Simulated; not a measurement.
NiSb2

The calculation's input:

```
crystal:
  lattice:
    - [5.1823, 0.0, 0.0]
    - [0.0, 6.3168, 0.0]
    - [0.0, 0.0, 3.8403]
  atoms:
    - { symbol: Ni, position: [0.0, 0.0, 0.0] }
    - { symbol: Ni, position: [0.5, 0.5, 0.5] }
    - { symbol: Sb, position: [0.2189, 0.3593, 0.0] }
    - { symbol: Sb, position: [0.7811, 0.6407, 0.0] }
    - { symbol: Sb, position: [0.7189, 0.1407, 0.5] }
    - { symbol: Sb, position: [0.2811, 0.8593, 0.5] }
basis:
  ecutwfc: 420
kpoints:
  mp_grid: { grid: [8, 6, 10] }
hamiltonian:
  xc: pbesol
scf:
  occupations: { method: gaussian, width: 0.1 }
output:
  forces: true
  stress: true
  eigenvalues: true
  write_density: true
  write_potential: true
  elf: true
  volumetric_format: npy
relax:
  adjacent_minimum: "off"
  f_tol: 0.005
  max_steps: 80
  cell: { stress_tol: 0.05 }
```

Run with:

```sh
dft run input.yaml --threads 1 --pin off --max-ram 2560MiB --backend cpu --events-out ev --progress --plain --runs-dir out
```

Below, planes, directions and counts refer to the conventional cell (a = 5.15 Å, b = 6.28 Å, c = 3.83 Å, α = 90.00°, β = 90.00°, γ = 90.00°).

The fields are those of the run's last geometry, not of the input's.

Space group Pnnm; computed without spin polarisation.

The calculation used DFT PBEsol, scalar-relativistic, plane waves, PAW.

What will maps of the valence pseudo-density and electron localisation function show?

Ni–Sb (2.52 Å): ρ at the midpoint is about 0.45 e/Å³; the ELF reaches about 0.50 near the midpoint.

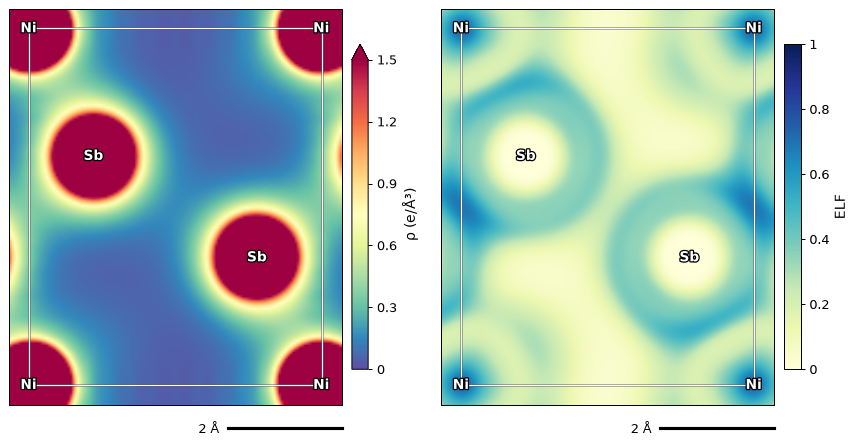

Computed valence pseudo-density and electron localisation function on the (001) plane of the conventional cell, in this order. 

In a PAW calculation such maps are meaningful between the atoms, not at the nuclei.

Timing: a run of the PBEsol cell relaxation behind this (6 atoms in its input) took 6.7 min of wall time on one thread of Arm Neoverse V1, with a peak memory of 0.82 GiB. The host was shared, so the time is rough. The program was a development build.
